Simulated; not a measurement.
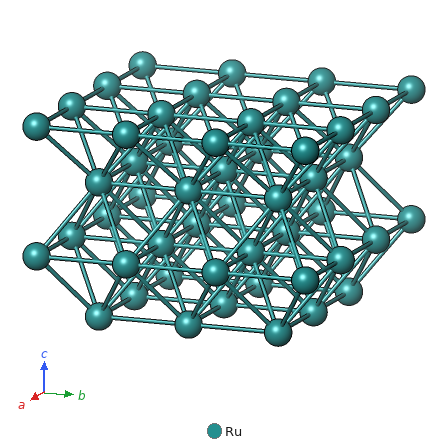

System: CO on a slab of content Ru. The picture shows the clean slab (repeated in the plane, vacuum cut away).

Structure:
```yaml
crystal:
  lattice:
    - [2.66500, 0.00000, 0.00000]
    - [0.00000, 2.66500, 0.00000]
    - [0.00000, 0.00000, 22.65330]
  atoms:
    - { symbol: Ru, position: [0.50000, 0.50000, 0.37522] }
    - { symbol: Ru, position: [0.00000, 0.00000, 0.45841] }
    - { symbol: Ru, position: [0.50000, 0.50000, 0.54346] }
    - { symbol: Ru, position: [0.00000, 0.00000, 0.62116] }
```

One of the inputs:
```
crystal:
  lattice:
    - [2.6649775258, 0.0, 0.0]
    - [0.0, 2.6649775258, 0.0]
    - [0.0, 0.0, 25.8032710406]
  atoms:
    - { symbol: Ru, position: [0.5, 0.5, 0.3294155996] }
    - { symbol: Ru, position: [0.0, 0.0, 0.402446018] }
    - { symbol: Ru, position: [0.5, 0.5, 0.4771180349] }
    - { symbol: Ru, position: [0.0, 0.0, 0.5453336712] }
    - { symbol: C, position: [0.0, 0.5, 0.6166424598] }
    - { symbol: O, position: [0.0, 0.5, 0.6612104526] }
basis:
  ecutwfc: 420
kpoints:
  mp_grid: { grid: [11, 11, 1] }
hamiltonian:
  xc: pbesol
scf:
  occupations: { method: gaussian, width: 0.1 }
output:
  forces: true
  eigenvalues: true
relax:
  adjacent_minimum: "off"
  f_tol: 0.03
  max_steps: 70
  constraints: [{ sites: [0, 1] }]
efield:
  axis: 3
  dipole_correction: true
```

How it was computed, with an electronic-structure code: adsorption at several starting sites on a slab cut from the named crystal, one adsorbate a surface cell, the lower planes held, the adsorption energy counts from the clean slab and the free, spin-polarised adsorbate, negative where bound, plane waves with PAW datasets, Γ-centred k mesh. Level: PBEsol, no spin polarisation.

- crystal formula: Ru
- crystal space group number: 225
- Miller index h: 1
- Miller index k: 0
- Miller index l: 0
- top plane: Ru
- bottom plane: Ru
- planes: 4
- surface cell: (1, 1)
- slab thickness as cut: 5.65 Å
- vacuum: 17 Å
- surface area: 7.102 Å²
- wave cutoff: 420 eV
- k mesh: 11×11×1
- occupations: Gaussian
- smearing width: 0.1 eV
- boundary: dipole corrected
- adsorbate: CO

Sites are named by a rule of distances and placed in fractions of the cell vectors a and b; the slab's top layers relax too; key: 1 = top site at (0.00, 0.00); 2 = bridge site at (0.00, 0.50); 3 = hollow over site at (0.50, 0.50).

Predict the adsorption energy of each starting site.

Among these starts the lowest is no. 2, at −2.005 eV; the next, no. 1, is 0.155 eV higher. In rising order: no. 2 (−2.005), no. 1 (−1.850), no. 3 (−1.698), in eV. The height over highest slab atom, in Å, is 1.895 for no. 1, 1.591 for no. 2 and 1.171 for no. 3. The dipole change, in e Å, is −0.055 for no. 1, −0.082 for no. 2 and −0.094 for no. 3.

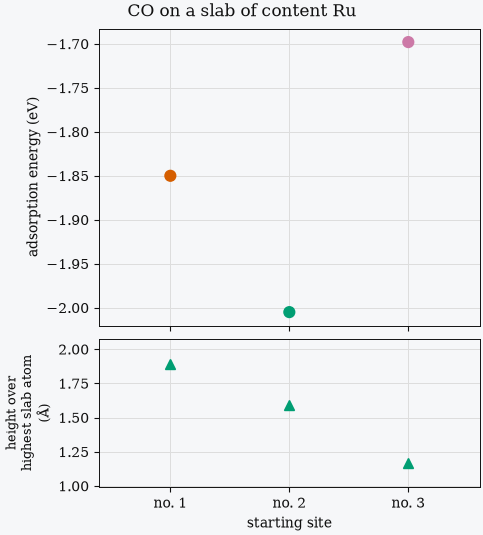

Note: no spin polarisation, a magnetic state may lie lower.

Cost: 4 timed runs behind this (PBEsol relaxation; inputs of 4 to 6 atoms) took 47 s to 2.6 min of wall time each, on one thread (processor not recorded). The program was a development build.
